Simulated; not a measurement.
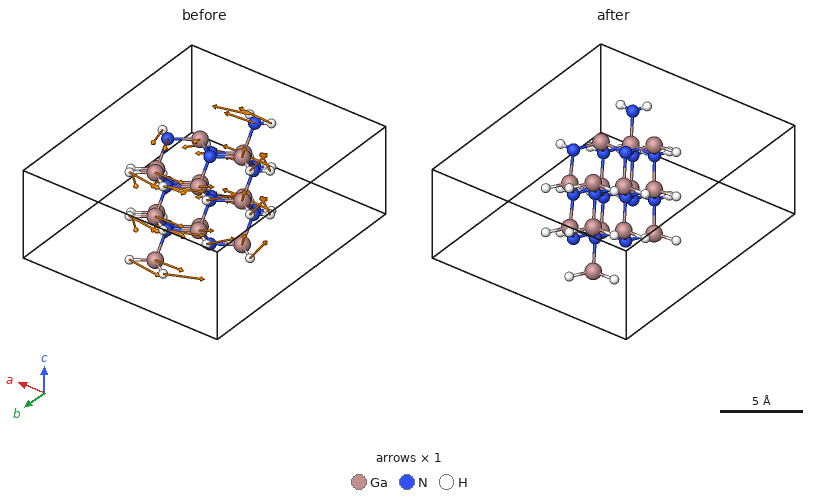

The structure of a wire of composition Ga$_{3}$H$_{5}$N$_{3}$ before (left) and after (right) a relaxation, at one scale. The orange arrows give the displacements (the part carried along by the change of the cell is left out), at their true length.

A ball-and-stick model of the 2 repeat of the cell, with the vacuum cut short, seen from a free direction.

Case: wire along [1 1 0], 12 atoms a period, capped with H.

Computed with DFT PBE, scalar-relativistic, plane waves, PAW. Settings: plane-wave cutoff 420 eV; k-point mesh 1 × 1 × 10; occupations gaussian; smearing width 0.05 eV; no spin polarisation; cell relaxed at fixed a, b, alpha, beta, gamma; force threshold 0.02 eV/Å; at most 45 steps.

**What changed between the two?**

The energy falls by 0.992 eV per cell of the calculation in 34 accepted moves (37 points after the start). The largest force component goes from 2.4 to 0.014 eV/Å. The line search rejected the trial steps at points 5, 17 of the run, counted from 0. The SCF was repeated once at an unchanged geometry on a basis and grid sized afresh for the cell, which shifted the energy by 8.6 meV per cell of the calculation at most. The largest moves relative to the centre of the atoms, 2.67 Å, are those of H atoms. By element the largest moves are H 2.67 Å, N 2.23 Å, Ga 2.15 Å. Along the periodic axis the drawn cell goes c 6.433 → 6.512 Å (+1.2 %). Some distances before and after: Ga–N 1.970 → 2.070 Å, Ga–N 1.970 → 1.895 Å, Ga–N 1.970 → 2.031 Å, Ga–H 1.570 → 1.554 Å. Among the angles between lasting bonds that change: N–Ga–H 109.5° → 126.0°, N–Ga–H 109.5° → 125.0°, H–Ga–H 109.5° → 123.9°. The run took 7.9 min on 4 threads of Intel(R) Xeon(R) Platinum 8488C (Sapphire Rapids) (shared host), peak memory 2.2 GiB.
